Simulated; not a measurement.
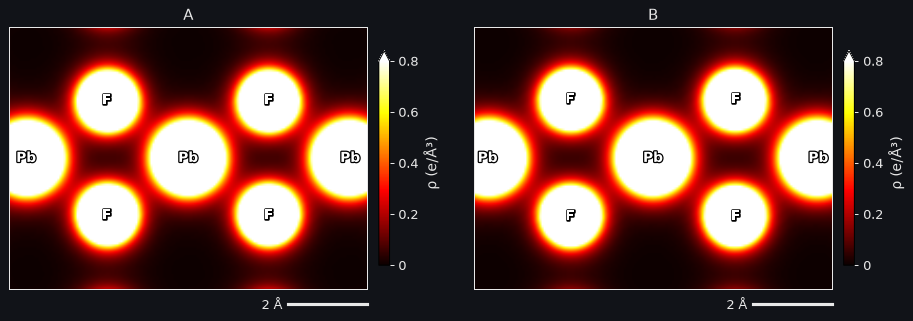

PbF$_{2}$. The valence electron density of two cells that differ in size, on the (11̄0) plane of each (indices in the axes of the calculation cell), at one length scale and on one colour scale: B has 17.4 Å³ an atom and A 16.3.

The calculation used Kohn-Sham DFT of a periodic cell, r2SCAN, built-in PAW.

Core electrons are frozen (PAW), and the valence fields are smoothed inside the atomic spheres.

What does the compression do to the bonding and the properties?

Answer. From the larger cell to the smaller, the shortest Pb–F contact goes from 2.57 to 2.51 Å, and the density at its midpoint from 0.25 to 0.28 e/Å³; the pressure goes from −0.2 to 5 GPa.

Timing: of two timed runs behind this, the shorter took 3.2 s of wall time and the longer 4.2 s, on 2 threads of Intel Xeon 6975P-C (Granite Rapids) or Intel Xeon Platinum 8259CL (Skylake/Cascade Lake). Shared hosts; development build.
